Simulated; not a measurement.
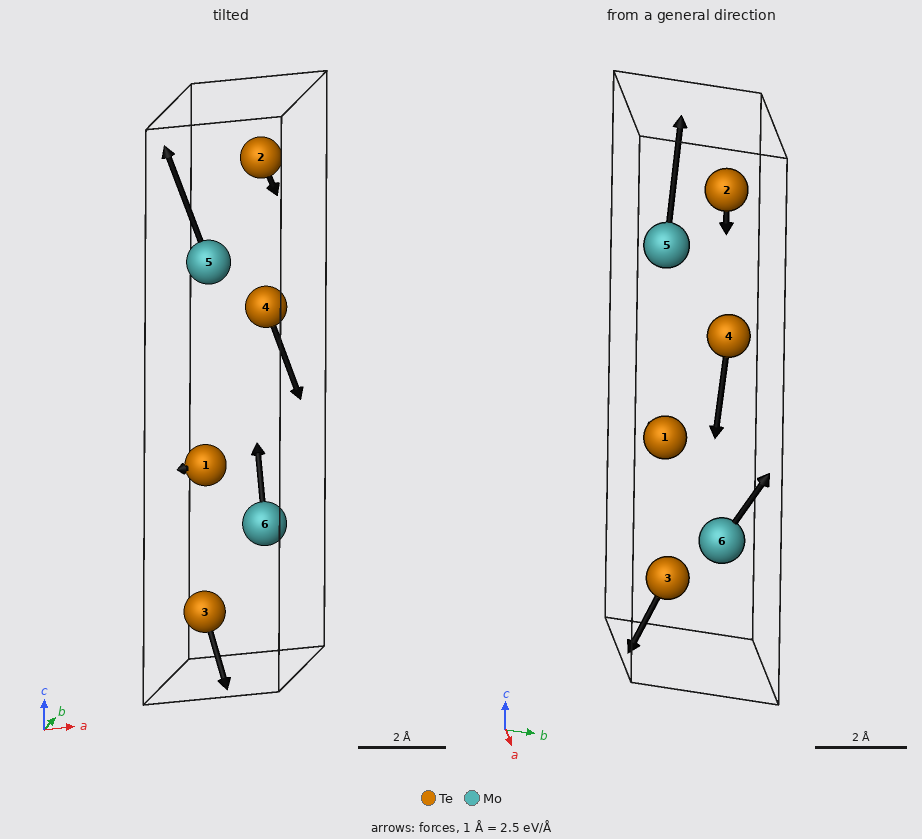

An orthographic spheres-only view of the structure, slightly off an axis and from a general direction. The lines enclose the cell (the run's own, in a reduced setting); boundary atoms appear with their images. The arrows are the computed forces on the atoms.

System: Te2Mo. All computed values are from the program, DFT r2SCAN, scalar-relativistic, plane waves, PAW. Settings: a 500 eV plane-wave basis, k-points about 0.22 Å⁻¹ apart, Gaussian smearing of 0.05 eV, no spin polarisation.

Would an optimiser stop at this geometry?

No. The atoms still feel forces of up to about 6.2 eV/Å, far above a usual threshold of 0.01 to 0.03 eV/Å.

Where is the maximum force, and how large is it?

Mo5, about 6.2 eV/Å.

The structure was taken from a structure as deposited in the Crystallography Open Database. The cell was then strained or its atoms displaced on purpose. It went into a calculation with the program.

Run time: the r2SCAN single point behind this (6 atoms in its input) took 2.6 min of wall time on 2 threads of Intel Xeon at 2.5 GHz (Skylake/Cascade Lake), with a peak memory of 1.3 GiB. The host was shared, so the time is rough. The program was a development build.
